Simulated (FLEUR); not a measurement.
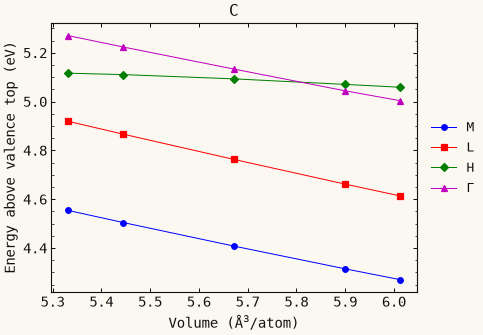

Lowest conduction level at each named k point, counted from the valence-band top at Γ.

System: C, space group P6_3/mmc (No. 194), 8 atoms in the cell. The cell is scaled at fixed shape and fractional positions. At 5.67 Å³/atom, a = 2.522 Å, c = 8.237 Å (hexagonal axes). Computed with FLEUR MaX-R8.1 (later development tree): LDA (Moruzzi-Janak-Williams), all-electron, no spin polarisation, no spin-orbit coupling, 12×12×4 k mesh, Fermi-Dirac smearing of 0.05 eV.

Q: How does each level move from 5.33 Å³/atom to 6.01 Å³/atom?

A: M falls by 0.28 eV, L falls by 0.31 eV, H falls by 0.06 eV and Γ falls by 0.27 eV.

Q: Which of these conduction levels is lowest, and does that change?

A: The lowest is the one at M, over the whole range.

Q: What are the deformation potentials dE/d ln V?

A: Straight lines against ln V have slopes of −2.4 eV at M, −2.5 eV at L, −0.5 eV at H and −2.2 eV at Γ.

The values:
| volume | M (eV) | L (eV) | H (eV) | Γ (eV) |
| --- | --- | --- | --- | --- |
| 5.33 Å³/atom | 4.55 | 4.92 | 5.12 | 5.27 |
| 5.45 Å³/atom | 4.50 | 4.87 | 5.11 | 5.22 |
| 5.67 Å³/atom | 4.41 | 4.76 | 5.09 | 5.13 |
| 5.90 Å³/atom | 4.32 | 4.66 | 5.07 | 5.04 |
| 6.01 Å³/atom | 4.27 | 4.61 | 5.06 | 5.00 |

The smallest gap over all k points computed is 4.52, 4.47, 4.37, 4.27 and 4.22 eV in turn; it lies up to 0.05 eV under the lowest value plotted. LDA, GGA and most meta-GGA functionals understate gaps. This is a hexagonal form of diamond, not graphite.

Cost: 5 timed runs behind this (inputs of 8 atoms) needed 4 to 5 min of wall time each (median 4.3 min), on one thread of Arm Neoverse V1. Launch command: `inpgen -f crystal.txt -profile fastHighL; fleur_MPI`. The hosts were shared with other jobs, which can slow a run.
